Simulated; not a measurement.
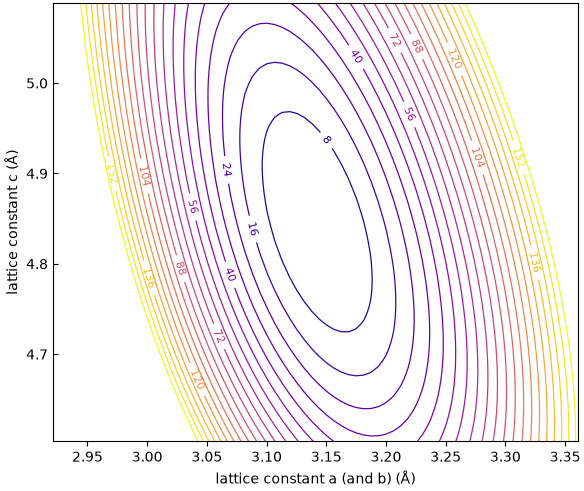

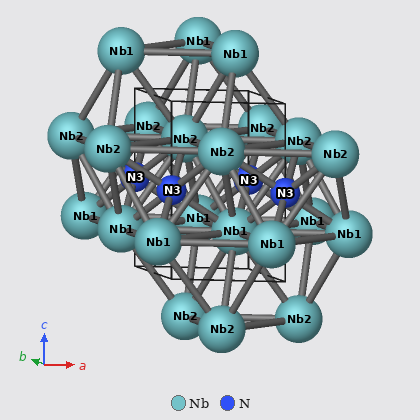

Energy landscape of Nb2N (P-3m1, No. 164; 3 atoms in the cell). The energy is mapped over the lattice constants a and c of the conventional cell. First axis: lattice constant a (and b). Second axis: lattice constant c. Nothing is relaxed (fractional coordinates fixed). The grid has 11 × 11 points. Points are written as (first, second). Energies are in meV/atom, from the lowest grid point. Computed with DFT PBE, scalar-relativistic, plane waves, PAW. Settings: cutoff 520 eV, k-mesh 15×15×8 in the order of the run's cell vectors, gaussian smearing 0.15 eV, no spin polarisation.

Drawn: contour lines labelled in meV/atom (none above 160). Between grid points the surface is interpolated. The second picture is the structure at the lowest point

### Where are the wells?

The lowest grid point is at (3.141 Å, 4.846 Å). No other kind of well shows on this grid. The highest grid point, (2.921 Å, 4.604 Å), lies 496 meV/atom above the lowest. Round the minimum the valley is somewhat tilted: raising lattice constant a (and b) shifts the best value of lattice constant c downwards (coupling k₁₂/√(k₁₁k₂₂) about 0.5).

Time for the 121 points that were run: 9.1 min on 2 threads of Intel(R) Xeon(R) Platinum 8259CL CPU @ 2.50GHz (Skylake/Cascade Lake), with other jobs on the host.
